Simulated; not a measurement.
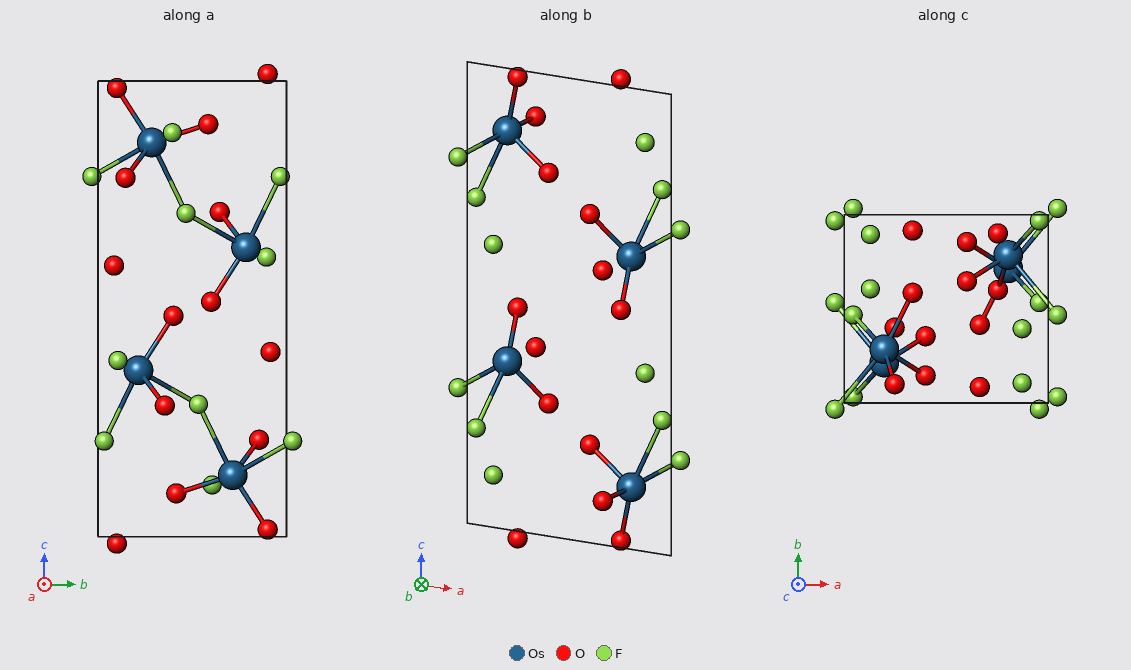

Crystal structure, ball-and-stick style, seen along the a axis, along the b axis and along the c axis. The parallelepiped is the conventional unit cell.

What is the chemical formula?

Answer. OsO3F2. The cell holds 4 Os, 12 O, 8 F, counting shared atoms by their share.

What kind of lattice is this?

Answer. Primitive monoclinic.

What is the coordination of O?

Answer. One Os.

Describe the bonded network.

Answer. The bonds build OsO3F2 chains along [010].

Origin of the cell: a structure listed in the Materials Project. Earlier steps of the study may have refined or changed the cell and positions. It was the input of a calculation with the program.

Time and hardware: the run behind this (24 atoms in its input) took 65 s of wall time on one thread of Arm Neoverse V2. The host was shared, so the time is rough. The program was a development build.
